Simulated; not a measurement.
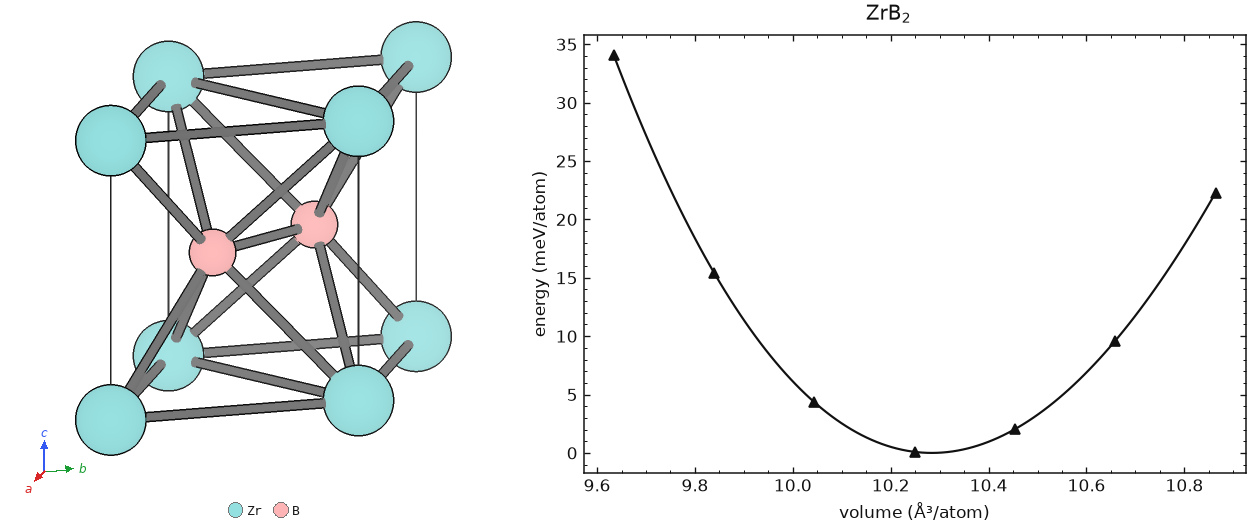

Plotted: energy against volume for ZrB₂, space group P6/mmm (No. 191). The conventional cell is drawn beside the plot.

Starting cell:
```cif
data_structure
_symmetry_space_group_name_H-M 'P 1'
_symmetry_Int_Tables_number 1
_cell_length_a 3.1700
_cell_length_b 3.1700
_cell_length_c 3.5330
_cell_angle_alpha 90.000
_cell_angle_beta 90.000
_cell_angle_gamma 120.000
_cell_volume 30.75
loop_
_atom_site_label
_atom_site_type_symbol
_atom_site_fract_x
_atom_site_fract_y
_atom_site_fract_z
_atom_site_occupancy
Zr1 Zr 0.00000 0.00000 0.00000 1
B1 B 0.66667 0.33333 0.50000 1
B2 B 0.33333 0.66667 0.50000 1
```

Computed with an electronic-structure code: all-electron LAPW DFT, no spin polarisation; energies at scaled volumes of the given cell, shape and fractions fixed, counted from the fit's minimum, third-order Birch-Murnaghan fit. Level: PBE.

| setting | value |
| --- | --- |
| k mesh | 10×10×8 |
| occupations | Fermi–Dirac |
| smearing width | 0.05 eV |
| potentials | all electron LAPW, scalar relativistic |
| program settings | basis error eV/atom 0.001 |

This calculation gives: equilibrium volume 10.28 Å³/atom and bulk modulus 239 GPa.

Now Zr is replaced by Hf on all its sites, which gives HfB₂ in the same structure. What happens?

The equilibrium volume falls from 10.28 to 9.96 Å³/atom (−3.1 %) and the bulk modulus rises from 239 to 250 GPa (+4.6 %).

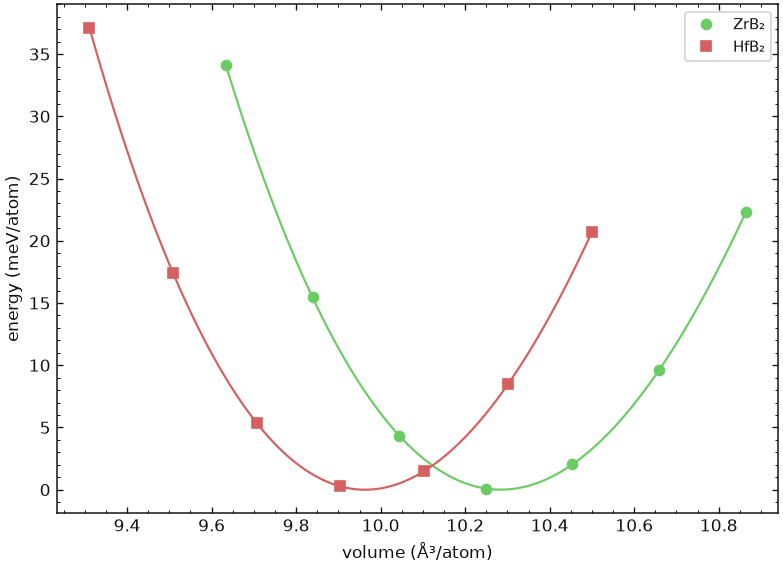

The two results together.

For both, limits of the calculation: the atomic fractions, and in a volume scan the shape, are frozen while scaling, which makes layered, chain and framework solids too stiff.

V0 and the bulk modulus come from third-order Birch–Murnaghan fits.

Of two timed runs behind this (PBE equation of state; inputs of 3 atoms), the shorter needed 36 s of wall time and the longer 37 s, on 2 threads of Arm Neoverse V2 or Intel Xeon 6975P-C (Granite Rapids). The hosts were shared with other jobs. The program was a development build.
